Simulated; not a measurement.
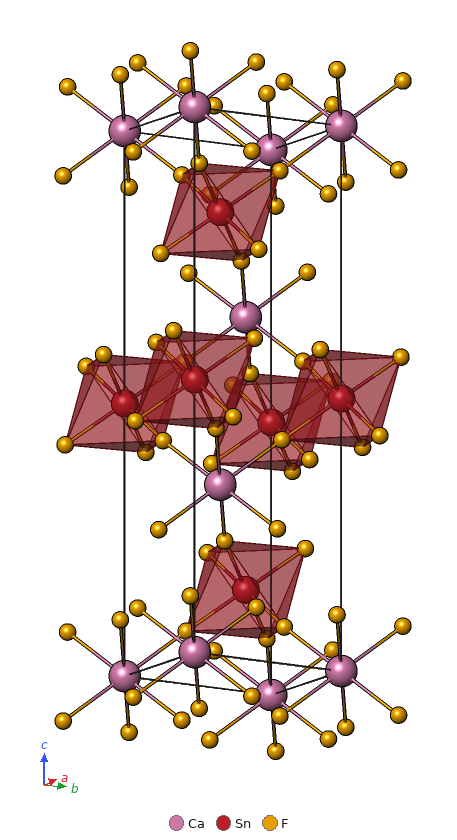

The figure gives a polyhedral picture of the atoms, viewed from a general direction. One conventional unit cell is outlined, and atoms on its boundary appear in each equivalent place. A few atoms beyond the faces are included.

Explain the picture.

It has the composition CaSnF$_{6}$. Space group: R-3 (No. 148). Lattice: rhombohedral (trigonal R). It has 24 atoms to the cell (3 Ca, 3 Sn, 18 F). The polyhedra are SnF6 octahedra; they share no atoms with one another. Each Ca atom is coordinated by six F in an octahedral arrangement. Sn is linked to six F in an octahedral arrangement. Each F has one Sn and one Ca. With all bonds counted the structure is a three-dimensional framework. Leaving out the bonds to Ca, what remains is separate SnF6 groups.

Source of the structure: a structure listed in the Materials Project. This is the structure after a relaxation with the program, DFT PBE, scalar-relativistic, plane waves, PAW.

Run time: the PBE cell relaxation behind this (8 atoms in its input) took 30 s (wall time) on 4 threads of Intel Xeon 6975P-C (Granite Rapids), with a peak memory of 0.66 GiB. The host was shared, so the time is rough. The program was a development build.
